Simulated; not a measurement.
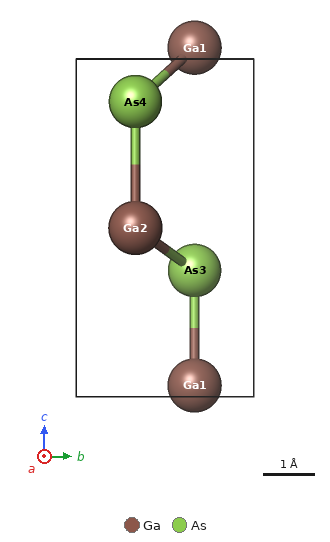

Figure 1. The structure as given in the input (ball-and-stick view of the cell of the calculation, along the a axis; atoms are numbered from 1 in the order of the input).

## Two runs on GaAs

System: GaAs (P3m1, 4 atoms in the cell).
Method of the first run: DFT PBE, scalar-relativistic, plane waves, PAW, no spin polarisation.

The structure derives from a Materials Project entry. Text and figures count atoms from 1; the logs count them from 0 in places.

**Input, the first run**
```yaml
crystal:
  lattice:
    - [4.0492017771, 0.0, 0.0]
    - [-2.0246008885, 3.506711604, 0.0]
    - [0.0, 0.0, 6.6729782137]
  atoms:
    - { symbol: Ga, position: [0.3333333333, 0.6666666667, 1.0336269315] }
    - { symbol: Ga, position: [0.6666666667, 0.3333333333, 0.4999088535] }
    - { symbol: As, position: [0.3333333333, 0.6666666667, 0.3740911465] }
    - { symbol: As, position: [0.6666666667, 0.3333333333, 0.8740911465] }
basis:
  ecutwfc: 420
kpoints:
  mp_grid: { grid: [12, 12, 6] }
hamiltonian:
  xc: pbe
scf:
  occupations: { method: gaussian, width: 0.03 }
output:
  forces: true
  stress: true
  eigenvalues: true
```

Launched with:
```bash
dft run input.yaml --threads 1 --pin off --max-ram 2560MiB --backend cpu --events-out ev --progress --plain --runs-dir out
```

Hardware: 1 thread of AMD EPYC (Zen 3), 32 GiB of memory available, shared host.

**Output, shortened to warnings, some set-up lines, iterations and results (the first run)**
```
Basis set: ecut = 420 eV, 1811 PW (Γ), exchange–correlation on 60×60×90 points (8 copies of the dense FFT grid, shifted against one another)
Symmetry: 6 space group operations
k-points: 100 of 864 (time reversal used)
Initial density: superposition of atomic densities (neutral atoms: chi_scale 0, normalization atom), corrected by the library's trained network
[...]
SCF iter   1: F=—  HF=-17279.370180 eV  |F-HF|=—  |Δ(HF+E_count)|=         —  Δρ=1.59e-3  dr2=4.86e-3  ethr=1.77e-3  ⟨swp⟩=6.0  Hψ=13070  notcnv=0
SCF iter   2: F=—  HF=-17279.368110 eV  |F-HF|=—  |Δ(HF+E_count)|=   2.07e-3  Δρ=1.06e-3  dr2=2.14e-3  ethr=8.67e-6  ⟨swp⟩=2.0  Hψ=5669  notcnv=0  defer=16
SCF iter   3: F=—  HF=-17279.367756 eV  |F-HF|=—  |Δ(HF+E_count)|=   3.55e-4  Δρ=4.91e-4  dr2=3.47e-4  ethr=3.82e-6  ⟨swp⟩=2.0  Hψ=5360  notcnv=0  defer=1
SCF iter   4: F=—  HF=-17279.367692 eV  |F-HF|=—  |Δ(HF+E_count)|=   6.42e-5  Δρ=2.34e-4  dr2=5.57e-5  ethr=6.19e-7  ⟨swp⟩=2.0  Hψ=6011  notcnv=0  defer=1
SCF iter   5: F=—  HF=-17279.367696 eV  |F-HF|=—  |Δ(HF+E_count)|=   4.59e-6  Δρ=5.82e-5  dr2=5.20e-6  ethr=9.96e-8  ⟨swp⟩=2.0  Hψ=5562  notcnv=0  defer=1
SCF iter   6: F=—  HF=-17279.367700 eV  |F-HF|=—  |Δ(HF+E_count)|=   3.39e-6  Δρ=2.65e-5  dr2=9.37e-7  ethr=9.29e-9  ⟨swp⟩=2.0  Hψ=6063  notcnv=0  defer=2
SCF iter   7: F=—  HF=-17279.367700 eV  |F-HF|=—  |Δ(HF+E_count)|=   3.31e-8  Δρ=1.15e-5  dr2=1.13e-7  ethr=1.67e-9  ⟨swp⟩=2.0  Hψ=6062  notcnv=0  defer=2
SCF iter   8: F=-17279.367700 eV  HF=-17279.367700 eV  |F-HF|=6.28e-9  |Δ(HF+E_count)|=   1.68e-7  Δρ=2.97e-6  dr2=1.10e-8  ethr=1.79e-10  ⟨swp⟩=5.9  Hψ=13672  notcnv=0
SCF 1 converged in 8 iterations: F = -17279.367700 eV  dr2 = 1.10e-8
SCF converged after 8 iterations
Free energy (F): -17279.367700 eV
Harris-Foulkes:  -17279.367700 eV  (|F-HF|=6.28e-9)
Internal energy: -17279.367660 eV  (E = F + TS)
E sigma→0 (E₀):  -17279.367680 eV
Entropy (-TS):   -0.000039 eV (-0.010 meV/atom)
Fermi energy:    7.955771 eV
--- Per-component energies (eV) ---
  E_band       = -655.997104
  E_kinetic    = 436.755891
  E_local      = -8005.969807  (includes V_loc(G=0)·N_el)
  E_nonlocal   = -491.597929
  E_hartree    = 4018.825129
  E_xc         = -295.807418
  E_vxc        = -273.434871  (∫ρ·V_xc dr)
  E_paw        = -7648.657486  (= ΣΔE_a)
  E_vpaw       = -359.400316  (= ΣTr[D̂ρ^β])
  E_aug_tail   = -0.000186  (compensation charges beyond the density's cutoff)
  E_ewald      = -5292.915855
  E_smearing   = -0.000039  (= −TS)
  E_closure    = -0.000000  (closes the sum)
  Σ components = -17279.367700   (vs F -17279.367700, Δ=0.00e0)
--- Forces (eV/Å), atoms counted from 1 ---
  atom   1  Ga    -0.00000000     0.00000000    -3.02366096
  atom   2  Ga     0.00000000    -0.00000000     0.35289849
  atom   3  As     0.00000000    -0.00000000     1.80398247
  atom   4  As     0.00000000    -0.00000000     0.86678409
  max |Σ_I F_I| component: 4.09e-6 eV/Å
--- Stress (GPa, compression-positive) ---
       -1.102078      -0.000000       0.000000
       -0.000000      -1.102078       0.000000
        0.000000       0.000000       4.763838
  P = ⅓ Tr σ = 0.8532 GPa (8.532 kbar)
```

The input of the second run differs as follows (lines with − go, lines with + come):
```diff
+  xc_grid: 2
-  xc: pbe
+  xc: lda
```

What does this change do to the results?

The total energies belong to different methods, so their difference says nothing on which is more stable or more accurate. The pressure goes from 0.85 to −3.86 GPa. The largest force goes from 3.024 to 2.866 eV/Å. The functional changes from PBE to LDA. The SCF takes 7 iterations against 8.

**Output, shortened to warnings, some set-up lines, iterations and results (the second run)**
```
Basis set: ecut = 420 eV, 1811 PW (Γ), exchange–correlation on 60×60×90 points (8 copies of the dense FFT grid, shifted against one another)
Symmetry: 6 space group operations
k-points: 100 of 864 (time reversal used)
Initial density: superposition of atomic densities (neutral atoms: chi_scale 0, normalization atom), corrected by the library's trained network
[...]
SCF iter   1: F=—  HF=-16962.156860 eV  |F-HF|=—  |Δ(HF+E_count)|=         —  Δρ=4.93e-3  dr2=1.44e-2  ethr=1.77e-3  ⟨swp⟩=6.0  Hψ=13277  notcnv=0
SCF iter   2: F=—  HF=-16962.151500 eV  |F-HF|=—  |Δ(HF+E_count)|=   5.36e-3  Δρ=2.61e-3  dr2=3.58e-3  ethr=2.57e-5  ⟨swp⟩=3.0  Hψ=7461  notcnv=0  defer=137
SCF iter   3: F=—  HF=-16962.150991 eV  |F-HF|=—  |Δ(HF+E_count)|=   5.09e-4  Δρ=5.97e-4  dr2=2.49e-4  ethr=6.39e-6  ⟨swp⟩=2.0  Hψ=4987  notcnv=0  defer=37
SCF iter   4: F=—  HF=-16962.150943 eV  |F-HF|=—  |Δ(HF+E_count)|=   4.79e-5  Δρ=2.10e-4  dr2=4.19e-5  ethr=4.45e-7  ⟨swp⟩=2.0  Hψ=5064  notcnv=0  defer=37
SCF iter   5: F=—  HF=-16962.150926 eV  |F-HF|=—  |Δ(HF+E_count)|=   1.73e-5  Δρ=7.95e-5  dr2=7.56e-6  ethr=7.49e-8  ⟨swp⟩=2.0  Hψ=5064  notcnv=0  defer=37
SCF iter   6: F=—  HF=-16962.150927 eV  |F-HF|=—  |Δ(HF+E_count)|=   1.19e-6  Δρ=1.42e-5  dr2=3.10e-7  ethr=1.35e-8  ⟨swp⟩=2.0  Hψ=3845  notcnv=0  defer=37
SCF iter   7: F=-16962.150927 eV  HF=-16962.150927 eV  |F-HF|=8.93e-8  |Δ(HF+E_count)|=   9.71e-8  Δρ=5.34e-6  dr2=4.86e-8  ethr=1.79e-10  ⟨swp⟩=6.1  Hψ=13151  notcnv=0
SCF 1 converged in 7 iterations: F = -16962.150927 eV  dr2 = 4.86e-8
SCF converged after 7 iterations
Free energy (F): -16962.150927 eV
Harris-Foulkes:  -16962.150927 eV  (|F-HF|=8.93e-8)
Internal energy: -16962.150888 eV  (E = F + TS)
E sigma→0 (E₀):  -16962.150907 eV
Entropy (-TS):   -0.000039 eV (-0.010 meV/atom)
Fermi energy:    7.644174 eV
--- Per-component energies (eV) ---
  E_band       = -679.510733
  E_kinetic    = 438.205204
  E_local      = -8028.977891  (includes V_loc(G=0)·N_el)
  E_nonlocal   = -477.314307
  E_hartree    = 4019.295601
  E_xc         = -294.542839
  E_vxc        = -275.083413  (∫ρ·V_xc dr)
  E_paw        = -7333.508014  (= ΣΔE_a)
  E_vpaw       = -374.938960  (= ΣTr[D̂ρ^β])
  E_aug_tail   = -0.000207  (compensation charges beyond the density's cutoff)
  E_ewald      = -5292.915855
  E_core_change = 7.607420  (= ΣΔE_core)
  E_smearing   = -0.000039  (= −TS)
  E_closure    = -0.000000  (closes the sum)
  Σ components = -16962.150927   (vs F -16962.150927, Δ=0.00e0)
--- Forces (eV/Å), atoms counted from 1 ---
  atom   1  Ga    -0.00000000     0.00000000    -2.86589512
  atom   2  Ga     0.00000000    -0.00000000     0.32378895
  atom   3  As     0.00000000    -0.00000000     1.65711901
  atom   4  As     0.00000000    -0.00000000     0.88497187
  max |Σ_I F_I| component: 1.53e-5 eV/Å
--- Stress (GPa, compression-positive) ---
       -5.537939       0.000000      -0.000000
        0.000000      -5.537939       0.000000
       -0.000000       0.000000      -0.512999
  P = ⅓ Tr σ = -3.8630 GPa (-38.630 kbar)
```

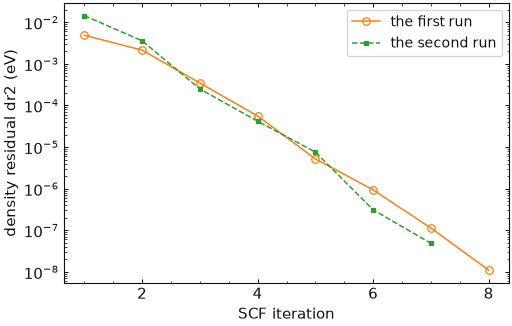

Figure 2. Convergence of the two runs: density residual dr2 against the SCF iteration. The first run takes 8 iterations in all, and the second run takes 7.

**The two runs side by side**

```tsv
quantity	the first run	the second run
outcome	converged	converged
free energy per atom (eV)	−4319.8419	−4240.5377
gap on the mesh (eV)	0.00	0.00
pressure (GPa)	0.85	−3.86
largest force (eV/Å)	3.024	2.866
SCF iterations	8	7
irreducible k-points	100	100
plane waves at Γ	1811	1811
wall time (shared host)	21 s	22 s
```
